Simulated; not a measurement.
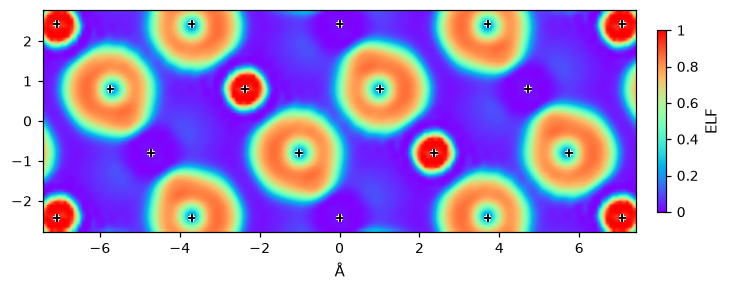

The electron localisation function on a plane through atoms (crosses mark nuclei in the plane).

Theory: DFT r2SCAN, scalar-relativistic, plane waves, PAW.

Candidates:
A. LiAlO2, a = 2.80 Å, b = 2.80 Å, c = 14.16 Å, α = 90.00°, β = 90.00°, γ = 120.00°. Space group R-3m; a structure from a database of computed crystals, not necessarily the ambient phase.
B. Cd2TeSe, a = 8.97 Å, b = 8.97 Å, c = 8.97 Å, α = 90.33°, β = 119.81°, γ = 119.81°. Space group P-4m2; a structure from a database of computed crystals, not necessarily the ambient phase.

Which system is this?

Candidate A: LiAlO2 on the (110) plane of the conventional cell, which holds Li, Al and O. Al–O (1.91 Å): the ELF peaks at about 0.85 in the valence shell of O, 0.6 Å from its nucleus, and is about 0.80 at the midpoint. Li–O (2.10 Å): the ELF peaks at about 0.85 in the valence shell of O, 0.6 Å from its nucleus, and falls to about 0 next to Li; a closed-shell, largely ionic contact.

Of two timed runs behind this (r2SCAN single point; inputs of 4 to 16 atoms), the shorter took 12 s of wall time and the longer 2.3 min, on 1 to 2 threads of Arm Neoverse N1 or Arm Neoverse V2. The hosts were shared with other jobs. The program was a development build.
